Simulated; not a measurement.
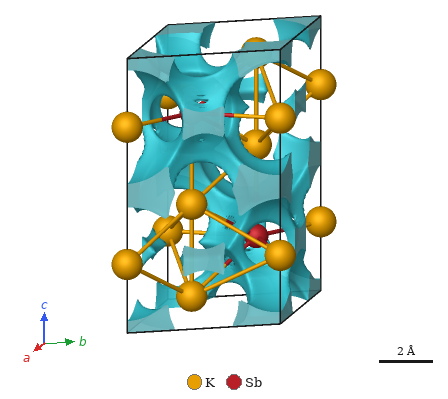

The teal surface encloses the points that the centre of a probe sphere of radius 0.20 Å can occupy in K₃Sb in space group P6_3/mmc, computed on a grid of about 0.13 Å (1×1×1 cells shown, view slightly off an axis; pale faces close the region where the box cuts it).

Hard-sphere model; covalent radii (Cordero): K 2.03 Å, Sb 1.39 Å.

Source of the atomic positions: the geometry relaxed with DFT, r2SCAN, plane waves, PAW.

```yaml
crystal:
  lattice:
    - [6.07183, 0.00000, 0.00000]
    - [-3.03592, 5.25836, 0.00000]
    - [0.00000, 0.00000, 10.76521]
  atoms:
    - { symbol: K, position: [0.33333, 0.66667, 0.91743] }
    - { symbol: K, position: [0.66667, 0.33333, 0.41743] }
    - { symbol: K, position: [0.00000, 0.00000, 0.25000] }
    - { symbol: K, position: [0.00000, 0.00000, 0.75000] }
    - { symbol: K, position: [0.33333, 0.66667, 0.58257] }
    - { symbol: K, position: [0.66667, 0.33333, 0.08257] }
    - { symbol: Sb, position: [0.66667, 0.33333, 0.75000] }
    - { symbol: Sb, position: [0.33333, 0.66667, 0.25000] }
```

**Do these regions connect?**

Where they connect, they form a three-dimensional network.

**What share of the cell can the probe's centre reach?**

About 16 % of the volume (55 Å³ of 343.7 Å³).

**Give the largest included and the largest free sphere.**

The largest sphere that fits anywhere has a diameter of 1.66 Å; the largest that can travel through the crystal, about 0.8 Å.

**How does the connectivity change as the probe shrinks?**

Below a radius of about 0.39 Å the space forms a three-dimensional network. These are grid estimates, good to about 0.05 Å.

Run time: the r2SCAN relaxation behind this (8 atoms in its input) took 43 s on 2 threads of AMD EPYC 7R13 (Zen 3), with a peak memory of 1.5 GiB. The command was `dft run input.yaml --threads 2 --pin off --max-ram 18432MiB --backend cpu --events-out ev --progress --plain --runs-dir out`. The host was shared with other jobs. The program was a development build.
